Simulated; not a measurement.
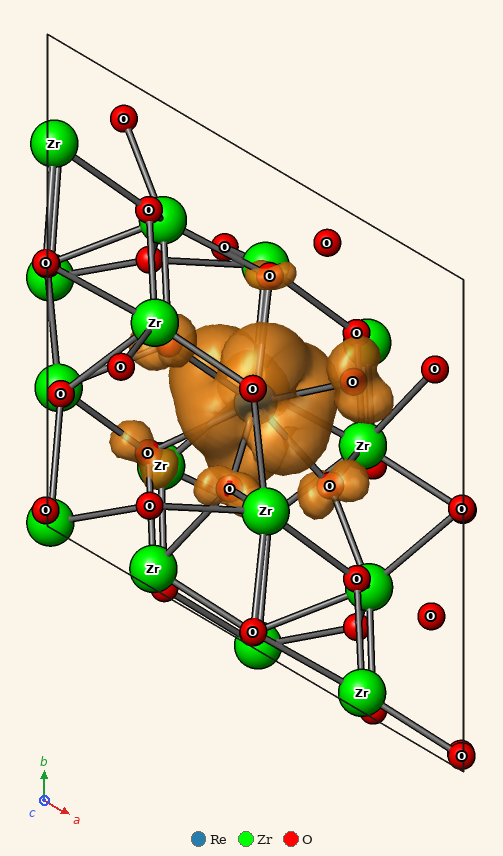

Figure. Re on a zirconium site in ZrO2 (48-site supercell, relaxed). Density of the Kohn–Sham states between −0.46 and +0.24 eV from the Fermi level (set midway between the highest filled and lowest empty level), scaled to one electron: orange surface at 0.01 1/Å³, in the supercell (defect at the centre) seen along the c axis.

Host space group Pca2_1; k mesh 2×2×2, Gaussian smearing of 0.05 eV; spin-polarised. Periodic copies of the defect are only 8.9 Å apart, so its states may overlap. The defect started at one place with small seeded moments; other sites and spin states weren't tried.

Level of theory: DFT PBE, scalar-relativistic, plane waves, PAW.

In a PAW calculation such maps are meaningful between the atoms, not at the nuclei.

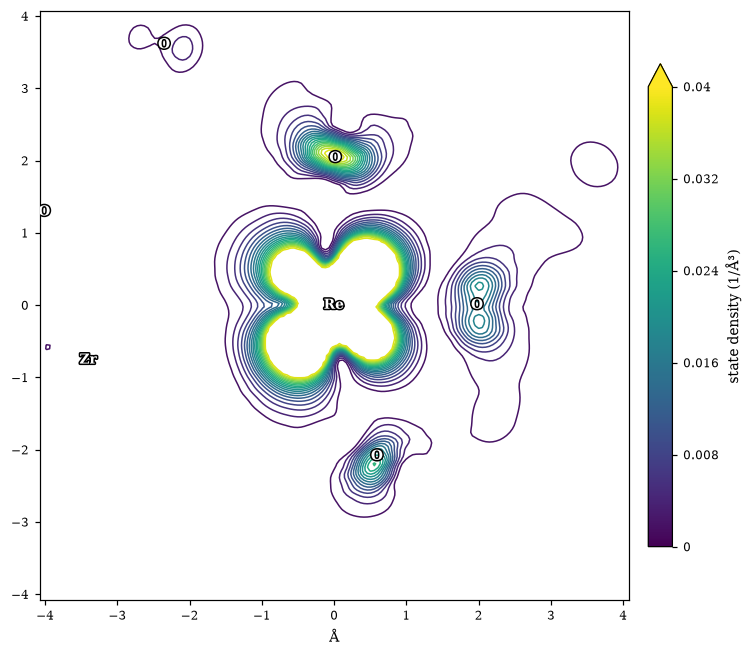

Second picture: a map on a plane through the defect site (centre) and two of its neighbours; periodic copies of the defect may show near the edges.

**Describe this state.**

The summed density of these states is localised: about 90 % of it stands above the even share that like atoms far from the site hold, and about 85 % lies on the eight atoms within 2.3 Å of the site, out of 48. The largest shares are on the Re atom at the site (60 %) and one O atom 2.0 Å from the site (under 10 %).
- Shares are sums over atomic cells sized by the Bader volumes.
- Projected on a minimal set of atomic orbitals, a measure other than the cells, its character is Re 5d (70 %), O 2p (15 %) and Zr 4d (10 %).
- The window holds 3 spin-orbitals, partly filled.
- The perfect supercell's gap on this k mesh is 3.9 eV (semilocal functionals narrow gaps, and a coarse mesh can miss the band edges).

Run times: 2.7 min (state densities), 12 s (perfect supercell) and 3.3 min (neutral defect), on 4 threads of Arm Neoverse V2 (shared host).
